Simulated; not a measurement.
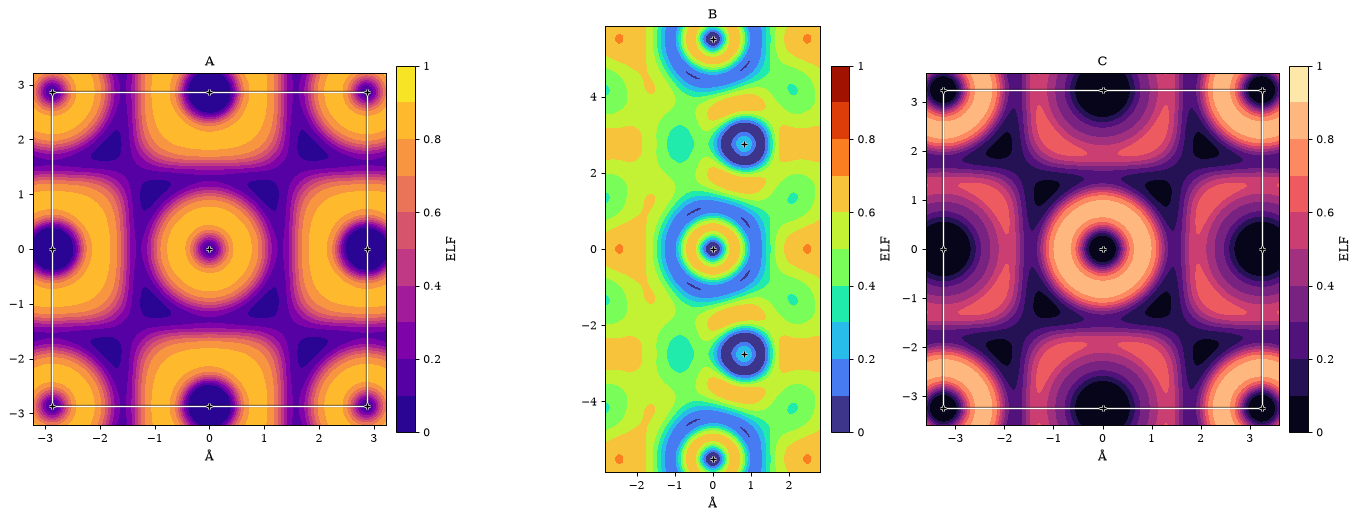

The ELF of 3 systems, each on a plane through atoms (crosses mark nuclei in the plane).

Level of theory: Kohn-Sham DFT of a periodic cell, PBEsol, built-in PAW.

System 1: LaSb, the (010) plane of the conventional cell. Space group Fm-3m.

```
CELL_PARAMETERS angstrom
6.49000 0.00000 0.00000
0.00000 6.49000 0.00000
0.00000 0.00000 6.49000
ATOMIC_POSITIONS crystal
La 0.00000 0.00000 0.00000
La 0.50000 0.50000 0.00000
La 0.50000 0.00000 0.50000
La 0.00000 0.50000 0.50000
Sb 0.50000 0.00000 0.00000
Sb 0.00000 0.50000 0.00000
Sb 0.00000 0.00000 0.50000
Sb 0.50000 0.50000 0.50000
```

System 2: TiAl3, the (110) plane of the conventional cell. Space group Pmm2; a cell that goes back to a database of computed crystals (as listed there, or changed since), not necessarily the ambient phase; computed pressure about −4 GPa in this cell.

```xyz
4
Lattice="2.8585 0.0000 0.0000 0.0000 4.7123 0.0000 0.0000 0.0000 4.9332" Properties=species:S:1:pos:R:3 pbc="T T T"
Ti    0.0000    2.3561    0.8185
Al    0.0000    0.0000    4.1237
Al    1.4292    0.0000    1.6324
Al    1.4292    2.3561    3.2918
```

System 3: GdP, the (001) plane of the conventional cell. Space group Fm-3m; a cell that goes back to a database of computed crystals (as listed there, or changed since), not necessarily the ambient phase; computed pressure about −4 GPa in this cell; spin-polarised.

Q: Which map belongs to which system?

A: Panel A is system 3, GdP: the plane holds Gd and P. Gd–P (2.87 Å): the ELF peaks at about 0.85 in the valence shell of P, 0.9 Å from its nucleus, and drops to about 0.20 between the two atoms. Panel B is system 2, TiAl3: the plane holds Ti and Al. Ti–Al (2.87 Å): the ELF is about 0.40 at the midpoint. Panel C is system 1, LaSb: the plane holds La and Sb. La–Sb (3.25 Å): the ELF peaks at about 0.60 in the valence shell of Sb, 1.3 Å from its nucleus, and drops to about 0.25 between the two atoms (no shared electron pair shows on this line).

Wall time of the runs: PBEsol single point (2 runs, 2 to 4 atoms), 1.8 to 5.7 s each on one thread of Intel Xeon at 2.3 GHz; PBEsol band structure (2 atoms), 6.6 s on 2 threads of Arm Neoverse V1. Launch command of the longest: `dft run input.yaml --threads 2 --pin off --max-ram 5632MiB --backend cpu --events-out ev --progress --plain --runs-dir out`. This isn't a like-for-like benchmark. The hosts were shared with other jobs. The program was a development build.
